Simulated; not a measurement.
**Single-point calculation of ZrSe$_{3}$ (part 1 of 2)**

ZrSe$_{3}$ (8 atoms in the cell), computed with DFT, PBE with spin-orbit coupling, plane waves, PAW.

The structure derives from an entry of the Crystallography Open Database. The geometry comes from this level: r2scan-rvv10. Figures and captions count atoms from 1; the log counts them from 0 in places.

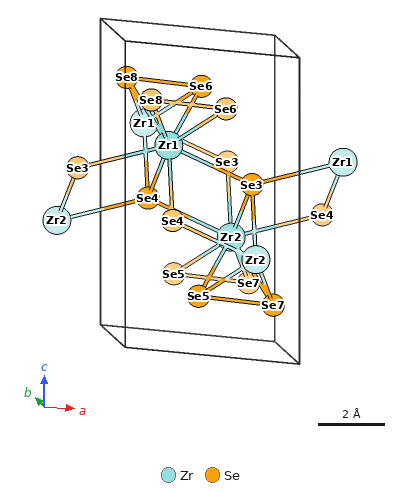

*The input geometry (ball-and-stick view of the cell of the calculation, seen slightly off an axis; neighbours outside the cell are drawn fainter; atoms are numbered from 1 in the order of the input).*

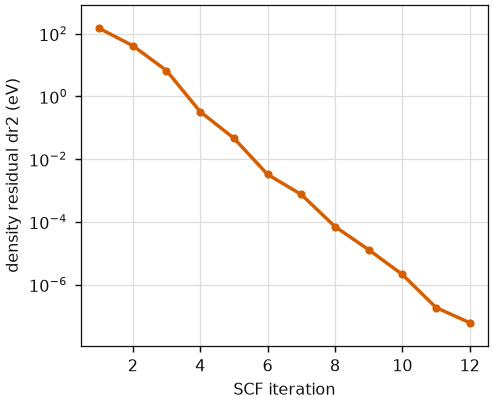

*Convergence of the self-consistent field: density residual dr2 against the SCF iteration.*

The residual falls at every step.

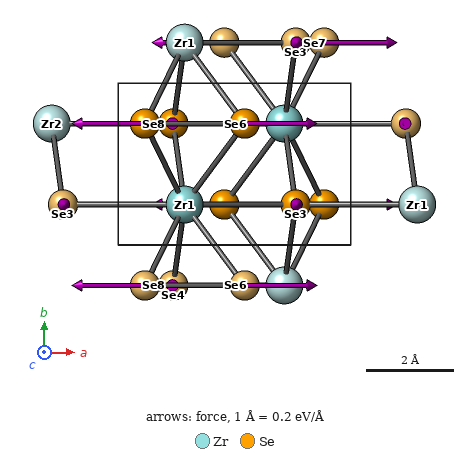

*Forces on the atoms as pink arrows (ball-and-stick view of the cell of the calculation, along the c axis; neighbours outside the cell are drawn fainter; atoms are numbered from 1 in the order of the input); the smallest are left out.*

The largest act on Se5, Se6, Se7, Se8 (0.35 eV/Å). The geometry is not a stationary point of this energy.

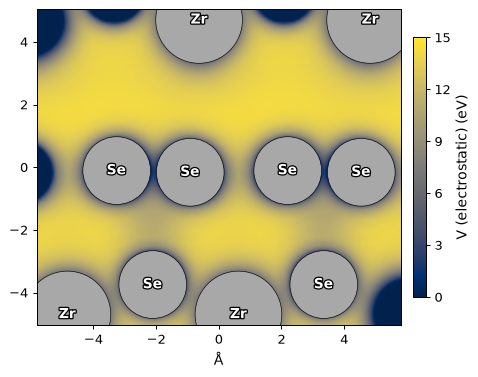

*Electrostatic potential energy of an electron on the (010) plane of the conventional cell. Grey discs, where drawn, cover atomic cores.*

The section cuts through Zr and Se sites. Outside the cores the potential energy rises away from the atoms and is highest about 2.3 Å from the nearest atoms; outside the discs it spans about 14 eV, and its zero is arbitrary. The plotted fields are those of the smooth pseudo-waves, so they aren't physical inside the PAW spheres.

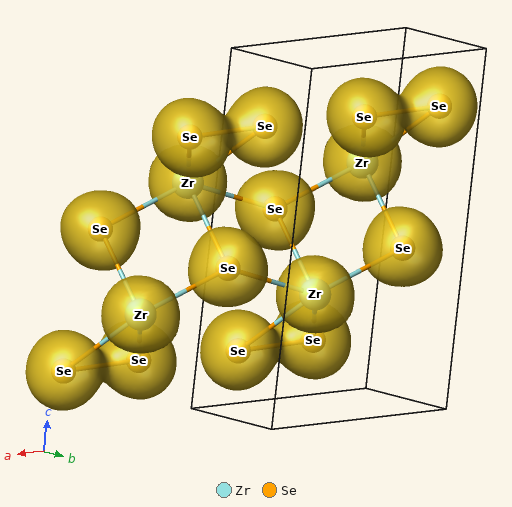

*Isosurface of the valence charge density (pseudo) at 0.5 e/Å³ (yellow), seen at an oblique angle. Sticks mark near contacts. The outline is the cell set on symmetry axes.*

At this value the density breaks into separate islands; it holds about 80 % of the electrons treated as valence (semicore included). It is pinched off along the Zr–Se (2.73 Å) and Zr–Se (2.89 Å) contacts. On the grid the lowest density along these lines, outside the cores, is 0.64 e/Å³ (Se–Se, 2.35 Å), 0.36 e/Å³ (Zr–Se, 2.73 Å) and 0.26 e/Å³ (Zr–Se, 2.89 Å).

The input that produced these results follows, with the program's output.

Input:
```yaml
crystal:
  lattice:
    - [5.4567403302, 0.0, -0.004820167]
    - [0.0, 3.7637500435, 0.0]
    - [-1.2480607019, 0.0, 9.3973263723]
  atoms:
    - { symbol: Zr, position: [0.2855626174, 0.25, 0.6562981105] }
    - { symbol: Zr, position: [0.7144373826, 0.75, 0.3437018895] }
    - { symbol: Se, position: [0.7630853459, 0.25, 0.5547516662] }
    - { symbol: Se, position: [0.2369146541, 0.75, 0.4452483338] }
    - { symbol: Se, position: [0.4564100478, 0.25, 0.1734311393] }
    - { symbol: Se, position: [0.5435899522, 0.75, 0.8265688607] }
    - { symbol: Se, position: [0.8849707552, 0.25, 0.1677588557] }
    - { symbol: Se, position: [0.1150292448, 0.75, 0.8322411443] }
kpoints:
  mp_grid: { grid: [6, 8, 4] }
  band_path:
    path:
      - [0.0, 0.0, 0.0]
      - [0.0, 0.5, 0.0]
      - [0.0, 0.5, 0.5]
      - [0.0, 0.0, 0.5]
      - [-0.5, 0.0, 0.5]
      - [-0.5, 0.5, 0.5]
      - [-0.5, 0.5, 0.0]
      - [-0.5, 0.0, 0.0]
      - [-0.104167, 0.0, 0.015625]
    npoints: 1
hamiltonian:
  xc: pbe
scf:
  occupations: { method: fermi_dirac, width: 0.02 }
  n_extra_bands: 12
magnetization:
  noncollinear: true
  spin_orbit: true
output:
  forces: true
  stress: true
  eigenvalues: true
  write_density: true
  write_potential: true
  elf: true
  volumetric_format: npy
```

Launched with:
```bash
dft run input.yaml --threads 8 --pin off --max-ram 20275MiB --backend cpu --events-out ev --progress --plain --runs-dir out
```

Output:
```
scf.n_extra_bands = 12 over 120 filled bands (N_el = 120.0): the run solves 132 bands
Engine: dft, x86_64-unknown-linux-gnu
Pseudopotentials: kind: paw_fr
Pseudopotential: Zr, paw_fr, valence charge 12, recommended cutoff 420 eV (normal), Zr.paw#standard-fr
Pseudopotential: Se, paw_fr, valence charge 16, recommended cutoff 420 eV (normal), Se.paw#standard-fr
Functional definition: PBE
  parameter kappa = 0.804
  parameter beta = 0.06672455060314922
  exchange = pbe_x(kappa = kappa, mu = beta*pi^2/3)
  correlation = pbe_c(beta = beta)
non-collinear run that drives no moment, with spin-orbit: no starting moment large enough to seed its density (crystal.atoms[].spin), no starting occupations that ask for one, no magnetisation constraint and no magnetic field, so the semilocal B_xc is pinned to zero
Crystal: 8 atoms, lattice volume = 192.978 Å³
Basis set: ecut = 420 eV, 3759 PW (Γ), exchange–correlation on 80×54×128 points (8 copies of the dense FFT grid, shifted against one another)
Bands: 132, of which v1, the nominal top of the filled ones, is band 120 counted from 1 (119 counted from 0)
Symmetry: 4 space group operations + 4 with time reversal
Magnetic group: BNS 11.51 (UNI 58), of the structure as read, at distance tolerance 5.8e-5 Å
k-points: 70 of 192
Projection manifold: j_resolved (fully-relativistic pseudo-atomic orbitals)
Non-local potential: Zr, projectors of the file, l = 0: 3, l = 1: 4, l = 2: 4, l = 3: 4
Non-local potential: Se, projectors of the file, l = 0: 2, l = 1: 4, l = 2: 6, l = 3: 2
PAW form: soft (Blöchl's): semilocal exchange-correlation on the pseudo side does not see the compensation charge
PAW one-centre angular grid: Zr, 590 points (default); XC on 64 Gauss nodes
PAW one-centre angular grid: Se, 590 points (default); XC on 96 Gauss nodes
Initial density: superposition of atomic densities (chi_scale 0.1, normalization cell, long waves kept (reshape's long-wave potential 0.66 eV rms))
Initial wavefunctions: pseudopotential atomic-orbital guess
Functional: x = pbe(κ = 0.804, μ = 0.2195149727645171), c = pbe(β = 0.06672455060314922)
SCF iter   1: F=—  HF=-41208.071761 eV  |F-HF|=—  |Δ(HF+E_count)|=         —  Δρ=1.16e-1  dr2=1.50e2  dr2_m=0.00e0 (ungated)  ethr=3.10e-3  |M|=0.00e0 ∫|m|=0.00e0 μB  |m|>n=0.0e0 m-floor=0.0e0 τ_xc=0.0e0  β_m=0.30  ⟨swp⟩=5.9  Hψ=23078  notcnv=0
preconditioner: auto → Kerker (q_TF=auto, 2.521 Å⁻¹)  [metal: Δε(μ)=0.037 eV  Ē_g=6.513 eV  σ=0.020 eV  W_gap=0.38  n_scr=56 (ndim 8)  ℏωp=17.7 eV  f_vac=0.033  D(μ)=2.06/eV (n_scr^D=8)]
spin=Noncollinear: Kerker preconditioning applied to the charge; magnetization (m_x, m_y, m_z) channels mix plain (no charge-response kernel on spin).
SCF iter   2: F=—  HF=-41198.585592 eV  |F-HF|=—  |Δ(HF+E_count)|=    9.49e0  Δρ=5.09e-2  dr2=4.17e1  dr2_m=0.00e0 (ungated)  ethr=3.10e-3  |M|=0.00e0 ∫|m|=0.00e0 μB  |m|>n=0.0e0 m-floor=0.0e0 τ_xc=0.0e0  β_m=0.40  ⟨swp⟩=3.0  Hψ=8120  notcnv=0  defer=262
preconditioner: auto → Resta (q_TF=auto, 2.521 Å⁻¹)  ε∞=7.1  [insulator: Δε(μ)=0.060 eV  Ē_g=7.181 eV  σ=0.020 eV  W_gap=0.58  n_scr=56 (ndim 8)  ℏωp=17.7 eV  f_vac=0.019  D(μ)=0.74/eV (n_scr^D=2)  ε∞_Penn≈7.1]
spin=Noncollinear: Resta preconditioning applied to the charge; magnetization (m_x, m_y, m_z) channels mix plain (no charge-response kernel on spin).
SCF iter   3: F=—  HF=-41194.502251 eV  |F-HF|=—  |Δ(HF+E_count)|=    4.08e0  Δρ=2.21e-2  dr2=6.74e0  dr2_m=0.00e0 (ungated)  ethr=3.10e-3  |M|=0.00e0 ∫|m|=0.00e0 μB  |m|>n=0.0e0 m-floor=0.0e0 τ_xc=0.0e0  β_m=0.61  ⟨swp⟩=3.5  Hψ=8276  notcnv=0  defer=310
SCF iter   4: F=—  HF=-41193.373104 eV  |F-HF|=—  |Δ(HF+E_count)|=    1.13e0  Δρ=1.07e-2  dr2=3.29e-1  dr2_m=0.00e0 (ungated)  ethr=3.10e-3  |M|=0.00e0 ∫|m|=0.00e0 μB  |m|>n=0.0e0 m-floor=0.0e0 τ_xc=0.0e0  β_m=0.73  ⟨swp⟩=3.0  Hψ=7754  notcnv=0  defer=416
SCF iter   5: F=—  HF=-41193.330522 eV  |F-HF|=—  |Δ(HF+E_count)|=   4.26e-2  Δρ=3.46e-3  dr2=4.69e-2  dr2_m=0.00e0 (ungated)  ethr=2.74e-4  |M|=0.00e0 ∫|m|=0.00e0 μB  |m|>n=0.0e0 m-floor=0.0e0 τ_xc=0.0e0  β_m=0.76  ⟨swp⟩=2.5  Hψ=6258  notcnv=0  defer=402
SCF iter   6: F=—  HF=-41193.331853 eV  |F-HF|=—  |Δ(HF+E_count)|=   1.33e-3  Δρ=1.09e-3  dr2=3.27e-3  dr2_m=0.00e0 (ungated)  ethr=3.91e-5  |M|=0.00e0 ∫|m|=0.00e0 μB  |m|>n=0.0e0 m-floor=0.0e0 τ_xc=0.0e0  β_m=0.81  ⟨swp⟩=3.0  Hψ=8184  notcnv=0  defer=402
SCF iter   7: F=—  HF=-41193.334070 eV  |F-HF|=—  |Δ(HF+E_count)|=   2.22e-3  Δρ=4.33e-4  dr2=7.51e-4  dr2_m=0.00e0 (ungated)  ethr=2.72e-6  |M|=0.00e0 ∫|m|=0.00e0 μB  |m|>n=0.0e0 m-floor=0.0e0 τ_xc=0.0e0  β_m=0.80  ⟨swp⟩=2.0  Hψ=8642  notcnv=0  defer=402
SCF iter   8: F=—  HF=-41193.334436 eV  |F-HF|=—  |Δ(HF+E_count)|=   3.66e-4  Δρ=1.66e-4  dr2=7.14e-5  dr2_m=0.00e0 (ungated)  ethr=6.26e-7  |M|=0.00e0 ∫|m|=0.00e0 μB  |m|>n=0.0e0 m-floor=0.0e0 τ_xc=0.0e0  β_m=0.88  ⟨swp⟩=2.0  Hψ=8455  notcnv=0  defer=402
SCF iter   9: F=—  HF=-41193.334444 eV  |F-HF|=—  |Δ(HF+E_count)|=   7.76e-6  Δρ=5.97e-5  dr2=1.30e-5  dr2_m=0.00e0 (ungated)  ethr=5.95e-8  |M|=0.00e0 ∫|m|=0.00e0 μB  |m|>n=0.0e0 m-floor=0.0e0 τ_xc=0.0e0  β_m=0.84  ⟨swp⟩=2.0  Hψ=8642  notcnv=0  defer=402
SCF iter  10: F=—  HF=-41193.334455 eV  |F-HF|=—  |Δ(HF+E_count)|=   1.09e-5  Δρ=2.29e-5  dr2=2.11e-6  dr2_m=0.00e0 (ungated)  ethr=1.09e-8  |M|=0.00e0 ∫|m|=0.00e0 μB  |m|>n=0.0e0 m-floor=0.0e0 τ_xc=0.0e0  β_m=0.92  ⟨swp⟩=2.0  Hψ=8483  notcnv=0  defer=402
SCF iter  11: F=—  HF=-41193.334457 eV  |F-HF|=—  |Δ(HF+E_count)|=   1.88e-6  Δρ=7.88e-6  dr2=1.86e-7  dr2_m=0.00e0 (ungated)  ethr=1.76e-9  |M|=0.00e0 ∫|m|=0.00e0 μB  |m|>n=0.0e0 m-floor=0.0e0 τ_xc=0.0e0  β_m=0.95  ⟨swp⟩=2.7  Hψ=7966  notcnv=0  defer=402
SCF iter  12: F=-41193.334457 eV  HF=-41193.334457 eV  |F-HF|=8.77e-8  |Δ(HF+E_count)|=   1.56e-7  Δρ=3.90e-6  dr2=6.12e-8  dr2_m=0.00e0 (ungated)  ethr=8.33e-11  |M|=0.00e0 ∫|m|=0.00e0 μB  |m|>n=0.0e0 m-floor=0.0e0 τ_xc=0.0e0  ⟨swp⟩=14.3  Hψ=44262  notcnv=0
SCF 1 converged in 12 iterations: F = -41193.334457 eV  dr2 = 6.12e-8
  greatest PAW one-centre occupation: 0.999 electrons in one spin orbital (limit 2), on the Se atom at site 4 (counted from 0), in its partial waves of l = 2
NSCF: frozen V_eff on 9 k-points
SCF converged after 12 iterations
Magnetization: |M| = 0.0000 μB,  M = (+0.0000, +0.0000, +0.0000) μB
Absolute magnetization: 0.0000 μB (∫|m|)
  site 0: m = (+0.0000, +0.0000, +0.0000) μB, |m| = 0.0000 μB  (R = 1.13 Å)
  site 1: m = (+0.0000, +0.0000, +0.0000) μB, |m| = 0.0000 μB  (R = 1.13 Å)
  site 2: m = (+0.0000, +0.0000, +0.0000) μB, |m| = 0.0000 μB  (R = 1.13 Å)
  site 3: m = (+0.0000, +0.0000, +0.0000) μB, |m| = 0.0000 μB  (R = 1.13 Å)
  site 4: m = (+0.0000, +0.0000, +0.0000) μB, |m| = 0.0000 μB  (R = 0.97 Å)
  site 5: m = (+0.0000, +0.0000, +0.0000) μB, |m| = 0.0000 μB  (R = 0.97 Å)
  site 6: m = (+0.0000, +0.0000, +0.0000) μB, |m| = 0.0000 μB  (R = 0.97 Å)
  site 7: m = (+0.0000, +0.0000, +0.0000) μB, |m| = 0.0000 μB  (R = 0.97 Å)
Free energy (F): -41193.334457 eV
Harris-Foulkes:  -41193.334457 eV  (|F-HF|=8.77e-8)
Internal energy: -41193.334454 eV  (E = F + TS)
E sigma→0 (E₀):  -41193.334455 eV
Entropy (-TS):   -0.000003 eV (-0.000 meV/atom)
Fermi energy:    9.596397 eV
```
